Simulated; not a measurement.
Hf2S: geometry relaxation (part 2 of 2)

Continued. System: Hf2S (P6₃/mmc, 6 atoms in the cell). Method: DFT r2SCAN, scalar-relativistic, plane waves, PAW, no spin polarisation; cutoff 500 eV, 12×12×4 k-mesh, Gaussian smearing of 0.1 eV. The structure derives from a Materials Project entry. It belongs to a series of runs on one base structure; here: the database's cell, atoms relaxed.

Geometry of the input (Å; fractional positions):
```
3.3743  0.0000  0.0000
-1.6871  2.9222  0.0000
0.0000  0.0000  11.7174
Hf 0.6667  0.3333  0.8998
Hf 0.3333  0.6667  0.3998
Hf 0.6667  0.3333  0.6002
Hf 0.3333  0.6667  0.1002
S  0.0000  0.0000  0.7500
S  0.0000  0.0000  0.2500
```

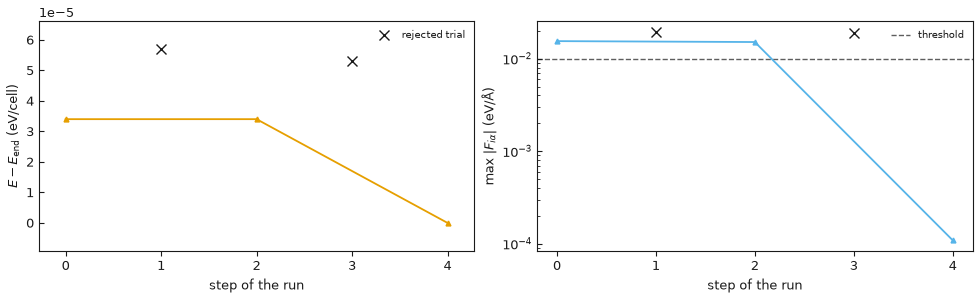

*Progress of the relaxation, step by step (the first geometry is step 0 here and step 1 in the log).*

After 4 geometry steps the energy has fallen by next to nothing (0.0 meV per cell of the calculation). Largest force component: 0.015 eV/Å at the start, 0.00011 eV/Å at the end. The line search rejected the trial steps at points 1, 3 (counted from 0) and went back. No atom moves by more than 0.005 Å. The cell doesn't change. The space group stays P6_3/mmc (No. 194). (Atoms are counted from 1 in the order of the input.)

```
SCF converged after 2 iterations
Free energy (F): -64750.898947 eV
Harris-Foulkes:  -64750.898947 eV  (|F-HF|=4.12e-9)
Internal energy: -64750.885574 eV  (E = F + TS)
E sigma→0 (E₀):  -64750.892261 eV
Entropy (-TS):   -0.013373 eV (-2.229 meV/atom)
Fermi energy:    18.591947 eV
--- Per-component energies (eV) ---
  E_band       = 10.004881
  E_kinetic    = 1913.568559
  E_local      = -22263.922166  (includes V_loc(G=0)·N_el)
  E_nonlocal   = -4939.508542
  E_hartree    = 10460.340623
  E_xc         = -1319.752898
  E_vxc        = -1365.122277  (∫ρ·V_xc dr)
  E_paw        = -29025.754507  (= ΣΔE_a)
  E_vpaw       = 5678.350738  (= ΣTr[D̂ρ^β])
  E_aug_tail   = -0.000002  (compensation charges beyond the density's cutoff)
  E_vtau       = 65.961150  (kinetic-family band-sum trace: ∫τ·v_τ [+ j·A + Jᵃ·Aᵃ] dr)
  E_ewald      = -19576.923195
  E_core_change = 1.066554  (= ΣΔE_core)
  E_smearing   = -0.013373  (= −TS)
  E_closure    = -0.000000  (closes the sum)
  Σ components = -64750.898947   (vs F -64750.898947, Δ=0.00e0)
--- Forces (eV/Å), atoms counted from 1 ---
  atom   1  Hf    -0.00000000    -0.00000000     0.00009077
  atom   2  Hf     0.00000000     0.00000000     0.00009077
  atom   3  Hf    -0.00000000    -0.00000000    -0.00009077
  atom   4  Hf     0.00000000     0.00000000    -0.00009077
  atom   5  S     -0.00000000     0.00000000     0.00000000
  atom   6  S      0.00000000    -0.00000000     0.00000000
  max |Σ_I F_I| component: 1.27e-17 eV/Å
--- Stress (GPa, compression-positive) ---
        0.844262       0.000000       0.000000
        0.000000       0.844262      -0.000000
        0.000000      -0.000000       0.975414
  P = ⅓ Tr σ = 0.8880 GPa (8.880 kbar)
--- Band table (eV; the first three rows and the last of 57) ---
  k-point 0: bands = ["-45.5901", "-45.5869", "-45.5393", "-45.5361", "-13.9874", "-13.8677", "-13.5154", "-13.4417", "-13.4417", "-13.4321", "-13.4321", "-13.3842", "-13.3383", "-13.3383", "-13.3285", "-13.3285", "2.2071", "2.3280", "5.9713", "5.9778", "5.9778", "5.9835", "5.9911", "5.9911", "5.9918", "5.9918", "5.9976", "5.9976", "6.0011", "6.0039", "6.0105", "6.0213", "6.0227", "6.0227", "6.0239", "6.0249", "6.0263", "6.0263", "6.0320", "6.0320", "6.0376", "6.0376", "6.0658", "6.0659", "6.0698", "6.0699", "10.1872", "11.1612", "13.6200", "14.7194", "14.7194", "14.9025", "14.9025", "15.3131", "16.6399", "18.2441", "18.5646", "18.9934", "18.9934", "19.0979", "19.0979", "19.3990", "19.3990", "20.5831", "20.5831", "21.2200", "21.4014", "21.4014", "21.9599", "21.9599"]
  k-point 1: bands = ["-45.5896", "-45.5874", "-45.5388", "-45.5366", "-13.9733", "-13.8902", "-13.4912", "-13.4404", "-13.4404", "-13.4337", "-13.4337", "-13.4000", "-13.3367", "-13.3367", "-13.3298", "-13.3298", "2.2244", "2.3099", "5.9724", "5.9792", "5.9792", "5.9807", "5.9879", "5.9879", "5.9933", "5.9933", "5.9968", "5.9968", "6.0019", "6.0052", "6.0103", "6.0184", "6.0251", "6.0252", "6.0252", "6.0262", "6.0271", "6.0271", "6.0316", "6.0316", "6.0360", "6.0360", "6.0658", "6.0659", "6.0698", "6.0698", "10.2976", "10.9675", "13.8922", "14.7446", "14.7446", "14.8739", "14.8739", "15.0524", "16.8054", "17.7179", "18.9361", "18.9361", "19.0359", "19.0359", "19.1940", "19.6553", "19.6553", "20.6486", "20.6486", "20.7694", "21.0807", "21.0807", "21.7322", "21.7322"]
  k-point 2: bands = ["-45.5885", "-45.5885", "-45.5377", "-45.5377", "-13.9356", "-13.9356", "-13.4417", "-13.4417", "-13.4372", "-13.4372", "-13.4372", "-13.4372", "-13.3331", "-13.3331", "-13.3331", "-13.3331", "2.2667", "2.2667", "5.9758", "5.9758", "5.9830", "5.9830", "5.9830", "5.9830", "5.9951", "5.9951", "5.9951", "5.9951", "6.0040", "6.0040", "6.0137", "6.0137", "6.0265", "6.0265", "6.0282", "6.0282", "6.0282", "6.0282", "6.0323", "6.0323", "6.0323", "6.0323", "6.0658", "6.0658", "6.0698", "6.0698", "10.5959", "10.5959", "14.4790", "14.4790", "14.8077", "14.8077", "14.8077", "14.8077", "17.1902", "17.1902", "18.9430", "18.9430", "18.9430", "18.9430", "20.0031", "20.0031", "20.1906", "20.1906", "20.1906", "20.1906", "21.2865", "21.2865", "21.2865", "21.2865"]
  k-point 56: bands = ["-45.5432", "-45.5432", "-45.5403", "-45.5403", "-13.8122", "-13.8122", "-13.7748", "-13.7748", "-13.7477", "-13.7477", "-13.5468", "-13.5468", "-13.4742", "-13.4742", "-13.4292", "-13.4292", "3.5169", "3.5169", "5.9879", "5.9879", "5.9979", "5.9979", "5.9989", "5.9989", "6.0016", "6.0016", "6.0090", "6.0090", "6.0113", "6.0113", "6.0162", "6.0162", "6.0178", "6.0178", "6.0223", "6.0223", "6.0309", "6.0309", "6.0325", "6.0325", "6.0527", "6.0527", "6.0529", "6.0529", "6.0733", "6.0733", "11.6547", "11.6547", "11.8223", "11.8223", "12.5111", "12.5111", "16.6295", "16.6295", "17.0809", "17.0809", "17.5216", "17.5216", "18.7849", "18.7849", "20.8807", "20.8807", "21.4621", "21.4621", "21.9277", "21.9277", "22.7020", "22.7020", "22.8551", "22.8551"]
--- Relaxed structure (5 steps of the walk, 3 accepted, 0 SCFs on fresh bases) ---
  F+E_penalty+E_count = -64750.89894691 eV   max|allowed force component| = 1.088e-4 eV/Å
  atoms:
    - { symbol: Hf, position: [0.6666666666666667, 0.33333333333333337, 0.8997169899953888] }
    - { symbol: Hf, position: [0.33333333333333337, 0.6666666666666667, 0.39971698999538907] }
    - { symbol: Hf, position: [0.6666666666666667, 0.33333333333333337, 0.6002830100046108] }
    - { symbol: Hf, position: [0.33333333333333337, 0.6666666666666667, 0.10028301000461096] }
    - { symbol: S, position: [1.401649277615943e-34, -7.322966190569292e-35, 0.7499999999999999] }
    - { symbol: S, position: [-6.153517657616778e-36, 1.4645932381138582e-35, 0.25] }
```

Trajectory as extended XYZ (Å, eV, eV/Å), 5 frames, from step=1 to step=5:
```
6
Lattice="3.3743 0.0000 0.0000 -1.6871 2.9222 0.0000 0.0000 0.0000 11.7174" Properties=species:S:1:pos:R:3:forces:R:3 step=1 energy=-64750.89891
Hf    1.6871    0.9741   10.5435    0.0000   0.0000  -0.0155
Hf    0.0000    1.9481    4.6848    0.0000   0.0000  -0.0155
Hf    1.6871    0.9741    7.0327    0.0000   0.0000   0.0155
Hf    0.0000    1.9481    1.1739    0.0000   0.0000   0.0155
S     0.0000    0.0000    8.7881    0.0000   0.0000   0.0000
S     0.0000    0.0000    2.9294    0.0000   0.0000   0.0000
6
Lattice="3.3743 0.0000 0.0000 -1.6871 2.9222 0.0000 0.0000 0.0000 11.7174" Properties=species:S:1:pos:R:3:forces:R:3 step=2 energy=-64750.89889 accepted=F
Hf    1.6871    0.9741   10.5409    0.0000   0.0000   0.0196
Hf    0.0000    1.9481    4.6822    0.0000   0.0000   0.0196
Hf    1.6871    0.9741    7.0352    0.0000   0.0000  -0.0196
Hf    0.0000    1.9481    1.1765    0.0000   0.0000  -0.0196
S     0.0000    0.0000    8.7881    0.0000   0.0000   0.0000
S     0.0000    0.0000    2.9294    0.0000   0.0000   0.0000
6
Lattice="3.3743 0.0000 0.0000 -1.6871 2.9222 0.0000 0.0000 0.0000 11.7174" Properties=species:S:1:pos:R:3:forces:R:3 step=3 energy=-64750.89891
Hf    1.6871    0.9741   10.5435    0.0000   0.0000  -0.0151
Hf    0.0000    1.9481    4.6848    0.0000   0.0000  -0.0151
Hf    1.6871    0.9741    7.0327    0.0000   0.0000   0.0151
Hf    0.0000    1.9481    1.1739    0.0000   0.0000   0.0151
S     0.0000    0.0000    8.7881    0.0000   0.0000   0.0000
S     0.0000    0.0000    2.9294    0.0000   0.0000   0.0000
6
Lattice="3.3743 0.0000 0.0000 -1.6871 2.9222 0.0000 0.0000 0.0000 11.7174" Properties=species:S:1:pos:R:3:forces:R:3 step=4 energy=-64750.89889 accepted=F
Hf    1.6871    0.9741   10.5410    0.0000   0.0000   0.0189
Hf    0.0000    1.9481    4.6823    0.0000   0.0000   0.0189
Hf    1.6871    0.9741    7.0351    0.0000   0.0000  -0.0189
Hf    0.0000    1.9481    1.1764    0.0000   0.0000  -0.0189
S     0.0000    0.0000    8.7881    0.0000   0.0000   0.0000
S     0.0000    0.0000    2.9294    0.0000   0.0000   0.0000
6
Lattice="3.3743 0.0000 0.0000 -1.6871 2.9222 0.0000 0.0000 0.0000 11.7174" Properties=species:S:1:pos:R:3:forces:R:3 step=5 energy=-64750.89895
Hf    1.6871    0.9741   10.5424    0.0000   0.0000   0.0001
Hf    0.0000    1.9481    4.6836    0.0000   0.0000   0.0001
Hf    1.6871    0.9741    7.0338    0.0000   0.0000  -0.0001
Hf    0.0000    1.9481    1.1751    0.0000   0.0000  -0.0001
S     0.0000    0.0000    8.7881    0.0000   0.0000   0.0000
S     0.0000    0.0000    2.9294    0.0000   0.0000   0.0000
```

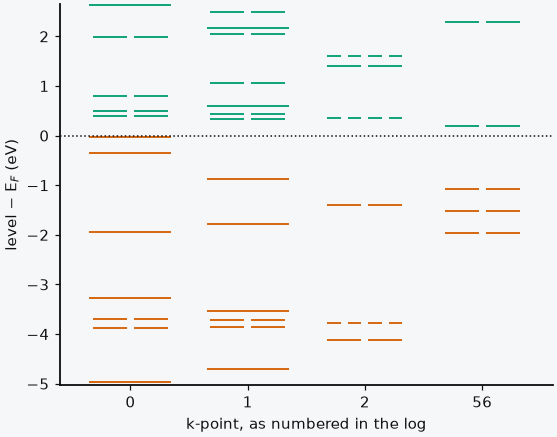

*Kohn–Sham levels near the Fermi level (dotted) at the few k-points that the log prints; levels within 0.02 eV of each other stand side by side.*

The system is metallic on the full mesh.

Key numbers:

```csv
quantity,value
outcome,converged
space group (tolerance 0.01 Å),P6₃/mmc (194)
electrons treated,116
free energy,−64750.8989 eV
Fermi energy,18.592 eV
gap on the k-point mesh,none (metallic)
pressure,0.89 GPa
final volume,115.54 Å³
largest force (length of the vector) at the end,under 0.001 eV/Å
final cell,"a = 3.374 Å, b = 3.374 Å, c = 11.717 Å, α = 90.00°, β = 90.00°, γ = 120.00°"
wall time,5.8 min
peak memory,0.9 GiB
```

Remarks:

Warnings of the run: the SCF threshold is looser than advised for the printed stress. Spin–orbit coupling is left out, which matters for Hf.

Hardware used: one thread of Arm Neoverse V1. The host was shared with other jobs. The program was a development build.
